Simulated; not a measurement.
The calculation's input:

```
crystal:
  lattice:
    - [0.0, 3.657, 3.657]
    - [3.657, 0.0, 3.657]
    - [3.657, 3.657, 0.0]
  atoms:
    - { symbol: Na, position: [0.25, 0.25, 0.25] }
    - { symbol: Na, position: [0.75, 0.75, 0.75] }
    - { symbol: Te, position: [0.0, 0.0, 0.0] }
basis:
  ecutwfc: 420
kpoints:
  mp_grid: { grid: [6, 6, 6] }
hamiltonian:
  xc: pbesol
scf:
  occupations: { method: gaussian, width: 0.05 }
output:
  forces: true
  stress: true
  eigenvalues: true
  write_density: true
  write_potential: true
  elf: true
  volumetric_format: npy
```

Command:

```sh
dft run input.yaml --threads 1 --pin off --max-ram 1228MiB --backend cpu --events-out ev --progress --plain --runs-dir out
```

Below, planes, directions and counts refer to the conventional cell (a = 7.31 Å, b = 7.31 Å, c = 7.31 Å, α = 90.00°, β = 90.00°, γ = 90.00°).

Space group Fm-3m.

Theory: DFT PBEsol, scalar-relativistic, plane waves, PAW.

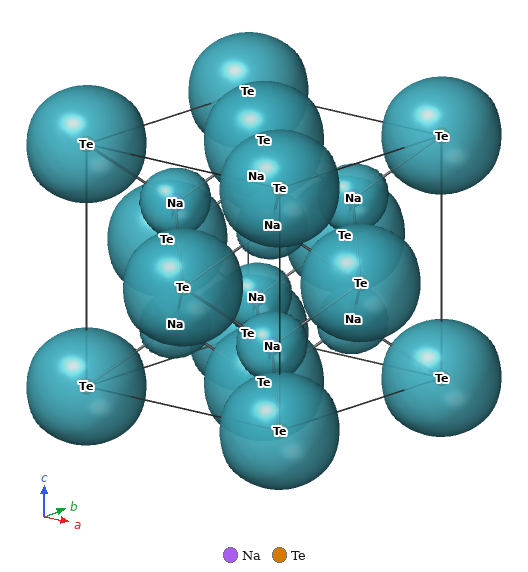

Na2Te. Isosurface of the valence electron density at 0.1 e/Å³ (cyan), seen at an oblique angle. Sticks mark near contacts.

The density is the valence pseudo-density of a PAW calculation; it isn't the true density close to the nuclei.

How is the density connected at this value?

Answer. At this value the density breaks into separate islands; it holds about 90 % of the electrons treated as valence (semicore included). It bridges none of the near contacts. It is pinched off along the shortest Na–Te (3.17 Å) contacts. On the grid the lowest density along these lines, outside the cores, is 0.08 e/Å³ (Na–Te, 3.17 Å).

Metal or insulator at this level of theory?

Answer. It is gapped, with a Kohn–Sham gap of 1.9 eV on the k-point mesh (the band edges may lie off the mesh, which would make the gap smaller).

Timing: a run of the PBEsol single point behind this (3 atoms in its input) needed 2.8 s of wall time on one thread of Intel Xeon Platinum 8375C (Ice Lake), with a peak memory of 0.36 GiB. The host was shared, and the program was a development build.
